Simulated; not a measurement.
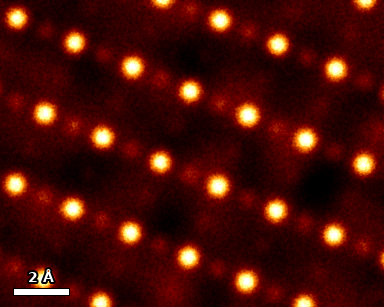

Z-contrast image of BaTiO₃ (Pm-3m, No. 221). Simulated incoherent Z contrast: every atom adds Z^1.8 spread by a probe of 0.57 Å full width; channelling and multiple scattering are left out. The probe carries 25 % of its weight in a tail 2.5 times as wide. Shot noise and the speckle of an amorphous layer were added. Model: the geometry relaxed (final pressure about 5 GPa) with DFT, PAW plane waves, r2scan.

```yaml
crystal:
  lattice:
    - [3.95953, 0.00000, 0.00000]
    - [0.00000, 3.95953, 0.00000]
    - [0.00000, 0.00000, 3.95953]
  atoms:
    - { symbol: Ba, position: [0.00000, 0.00000, 0.00000] }
    - { symbol: Ti, position: [0.50000, 0.50000, 0.50000] }
    - { symbol: O, position: [0.50000, 0.50000, 0.00000] }
    - { symbol: O, position: [0.00000, 0.50000, 0.50000] }
    - { symbol: O, position: [0.50000, 0.00000, 0.50000] }
```

Question: Along which zone axis is the crystal seen: [221], [001], [210] or [211]? (Directions equivalent by symmetry count as one.)

Answer: [211]. The projected cells are 1.87 × 2.95 Å, 108° for [221]; 3.96 × 3.96 Å, 90° for [001]; 1.77 × 3.96 Å, 90° for [210]; 2.29 × 2.80 Å, 90° for [211], and the image repeats as the [211] one does.

Run time: the run behind this (10 atoms in its input) took 95 s of wall time on 2 threads (processor not recorded). Command: `dft run input.yaml --threads 2 --pin off --max-ram 4096MiB --backend cpu --events-out ev --progress --plain --runs-dir out`. The program was a development build.
